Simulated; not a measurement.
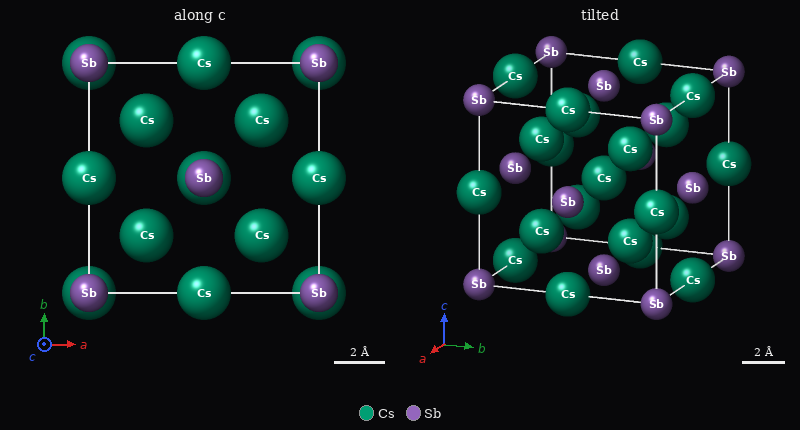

Structure drawing (spheres-only), viewed along the c axis and slightly off an axis. The lines enclose the conventional unit cell; boundary atoms appear with their images.

Cs₃Sb, space group Fm-3m (No. 225), a = 9.21 Å, b = 9.21 Å, c = 9.21 Å, α = 90.00°, β = 90.00°, γ = 90.00°.

The calculation: unnamed code, G0W0 on LDA, plane waves, PAW, with plane waves up to 420 eV, k-points about 0.59 Å⁻¹ apart, no spin polarisation.

> Is it conducting or gapped at this level?

A semiconductor with a GW gap of 1.10 eV on the k-mesh; by the Kohn–Sham levels that the GW step starts from, with a gap of 0.42 eV, indirect; the smallest direct gap is 0.83 eV.

The cell started as a structure listed in the Materials Project. Earlier steps of the study may have refined or changed the cell and positions. The program was used for an electronic-structure calculation on it.

Time and hardware: the run behind this (4 atoms in its input) took 57 s (wall time) on 2 threads of Intel Xeon Platinum 8488C (Sapphire Rapids), with a peak memory of 2.2 GiB. The host was shared with other jobs. The program was a development build.
